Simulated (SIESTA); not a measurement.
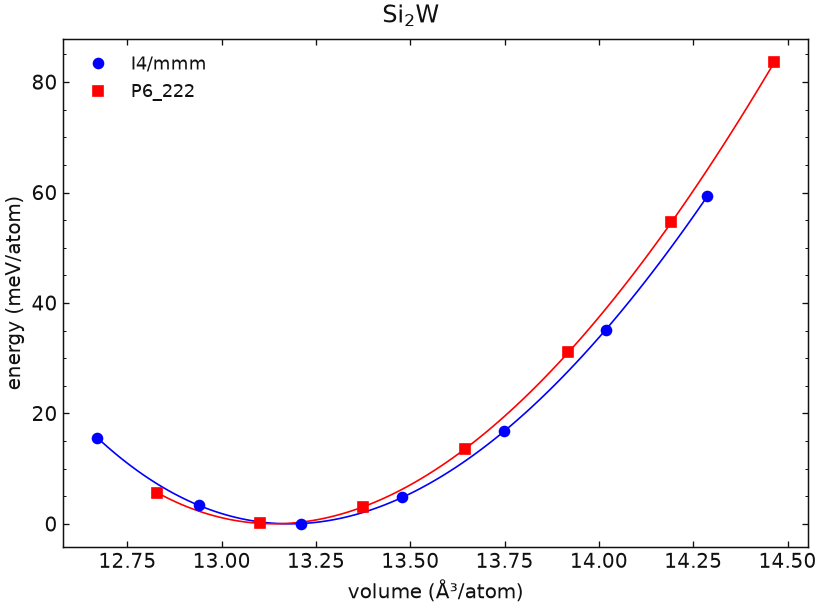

The figure shows the energy against volume, with one curve for each structure, for Si₂W. Each energy curve has its own zero, so the curves don't rank the structures.

Calculation (SIESTA 5.4.2): DFT in numerical atomic orbitals with pseudopotentials, no spin polarisation; energies at scaled volumes of the given cell, shape and fractions fixed, counted from the fit's minimum, third-order Birch-Murnaghan fit. Level: LDA.

| setting | value |
| --- | --- |
| occupations | Fermi–Dirac |
| smearing width | 0.05 eV |
| potentials | PseudoDojo 0.4 standard, converted to PSML, two zetas on semicore shells |

Settings that differ: I4/mmm: k mesh 12×12×12; P6_222: k mesh 5×5×3.

Give the values behind the plot as a table.

I4/mmm:
```json
{"volume (Å³/atom)": "12.67", "energy (meV/atom)": "15.59"}
{"volume (Å³/atom)": "12.94", "energy (meV/atom)": "3.33"}
{"volume (Å³/atom)": "13.21", "energy (meV/atom)": "0.05"}
{"volume (Å³/atom)": "13.48", "energy (meV/atom)": "4.80"}
{"volume (Å³/atom)": "13.75", "energy (meV/atom)": "16.74"}
{"volume (Å³/atom)": "14.02", "energy (meV/atom)": "35.14"}
{"volume (Å³/atom)": "14.29", "energy (meV/atom)": "59.33"}
```

P6_222:
```json
{"volume (Å³/atom)": "12.83", "energy (meV/atom)": "5.67"}
{"volume (Å³/atom)": "13.10", "energy (meV/atom)": "0.09"}
{"volume (Å³/atom)": "13.37", "energy (meV/atom)": "3.04"}
{"volume (Å³/atom)": "13.65", "energy (meV/atom)": "13.63"}
{"volume (Å³/atom)": "13.92", "energy (meV/atom)": "31.08"}
{"volume (Å³/atom)": "14.19", "energy (meV/atom)": "54.62"}
{"volume (Å³/atom)": "14.46", "energy (meV/atom)": "83.60"}
```

Limits of the calculation: mulliken charges mean little with such far-reaching orbitals; short basis over semicore shells; the atomic fractions, and in a volume scan the shape, are frozen while scaling, which makes layered, chain and framework solids too stiff.

Wall-clock times, where recorded: LDA single point (6 runs, 3 atoms), 2.3 to 2.9 min each; LDA equation of state (2 runs, 3 to 9 atoms), 19 to 30 min each. They ran on one thread of Arm Neoverse V2 or Intel Xeon 6975P-C (Granite Rapids). Each time covers all that its run computed. The hosts were shared with other jobs, which can slow a run.
